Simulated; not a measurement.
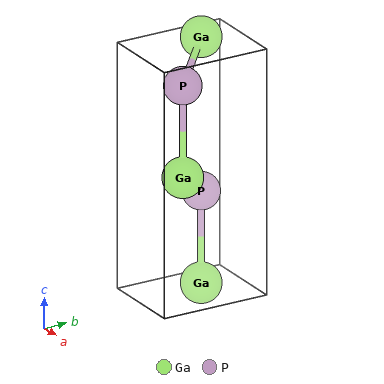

System: GaP, space group P6_3mc (No. 186). The picture shows the cell.

The given structure:
```xyz
4
Lattice="3.8417 0.0000 0.0000 -1.9209 3.3270 0.0000 0.0000 0.0000 6.3329" Properties=species:S:1:pos:R:3 pbc="T T T"
Ga    1.9209    1.1090    3.1668
Ga    0.0000    2.2180    0.0003
P     1.9209    1.1090    5.5346
P     0.0000    2.2180    2.3682
```

How it was computed, with an electronic-structure code: biaxial strain in the xy plane and strain along z of a crystal, fractional coordinates fixed, by plane-wave density functional theory with PAW datasets, free energies less that of the undisturbed cell. Level: LDA, no spin polarisation.

wave cutoff 420 eV; k mesh 12×12×4; occupations Gaussian; smearing width 0.05 eV; k shift (0, 0, 0) (mesh steps); start as given.

What does the calculation give for the map of the energy change over strain zz and strain xx = yy? The grid: strain zz −0.08, −0.04, 0, 0.04, 0.08 ; strain xx = yy −0.08, −0.04, 0, 0.04, 0.08.

At the origin the energy is lower than all eight neighbouring grid points, so a minimum lies at or close to the given structure. The energy change is least, 0 meV/atom, at strain zz of 0 and strain xx = yy of 0, and largest, 302 meV/atom, at strain zz of −0.08 and strain xx = yy of −0.08. Near the origin the softest direction lies along strain zz, turned by about 9° so that strain xx = yy takes the opposite sign; the curvature across the valley is 2.2 times that along it.

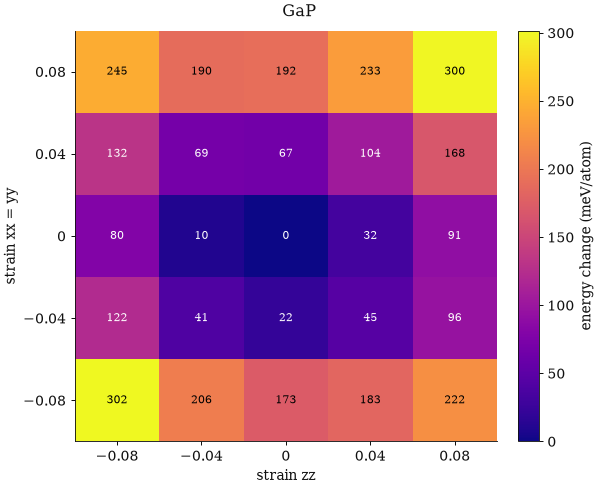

Keep in mind: gap closes along the scan on a mesh chosen for the insulator; reference crystal is not relaxed.

Timing: 25 of the runs behind this (LDA single point; inputs of 4 atoms) took 10 to 24 s of wall time each (median 17 s), on one thread of Intel Xeon at 2.5 GHz (Skylake/Cascade Lake). Launch command: `dft run input.yaml --threads 1 --pin off --max-ram 2560MiB --backend cpu --events-out ev --progress --plain --runs-dir out`. The hosts were shared with other jobs. The program was a development build.
